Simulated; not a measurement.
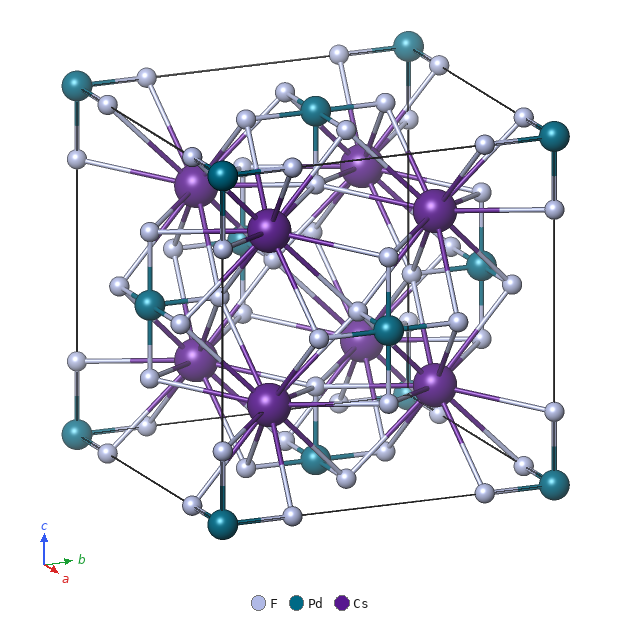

We look at a ball-and-stick model of the crystal slightly off an axis. The wireframe shows the conventional unit cell. Cell: a = 8.98 Å, b = 8.98 Å, c = 8.98 Å, α = 90.00°, β = 90.00°, γ = 90.00°.

The model is a structure as deposited in the Crystallography Open Database, scaled to 99.5 % of the listed volume; its atoms and cell weren't optimised. The program was used for an electronic-structure calculation on it.

State composition, symmetry and coordination.

Answer. The material is Cs2PdF6. It takes space group Fm-3m (No. 225) on a face-centred cubic lattice. In the cell are 8 Cs, 4 Pd, 24 F, which makes 4 formula units. F is linked to four Cs and one Pd in a distorted square pyramidal arrangement (about 3.2 Å to Cs, 1.9 Å to Pd). Each Pd atom is coordinated by six F in an octahedral arrangement at about 1.9 Å. The coordination shell of Cs holds twelve F at about 3.2 Å. With all bonds counted the structure is a three-dimensional framework. Leaving out the bonds to Cs, what remains is separate PdF6 groups.

All computed values are from DFT, PAW plane waves, PBEsol. Settings: cutoff 420 eV, k-points about 0.24 Å⁻¹ apart, Fermi-Dirac smearing of 0.036 eV, no spin polarisation.

Metal or not?

Answer. A semiconductor at this level, with a gap of 2.58 eV on the k-mesh.

List the Bader charges.

Answer. Cs +0.93 e; Pd +1.78 e; F -0.61 e.

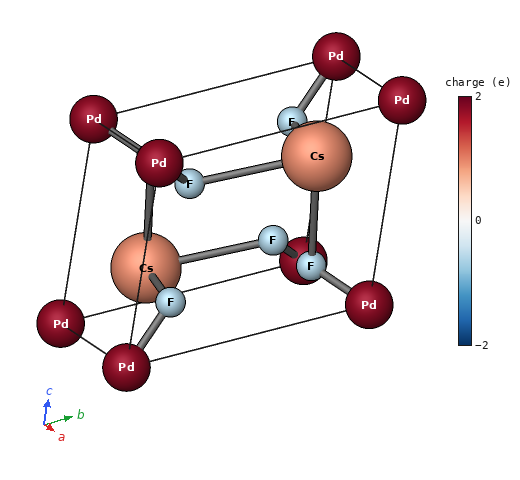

The atoms coloured by those charges. The run's cell of 9 atoms is drawn, so axes and origin can differ from the first picture.

Do the forces and the stress vanish for this geometry?

Answer. No. The largest force is 0.73 eV/Å, on F. The pressure is 2.3 GPa, so the cell would expand.

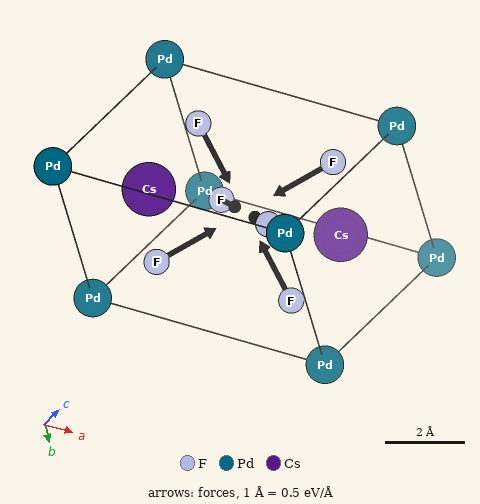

The forces as arrows. The run's cell of 9 atoms is drawn, so axes and origin can differ from the first picture.

The run behind this (9 atoms in its input) took 76 s of wall time on one thread (processor not recorded). The command was `dft run input.yaml --threads 1 --pin off --max-ram 2560MiB --backend cpu --events-out ev --progress --plain --runs-dir out`. The program was a development build.
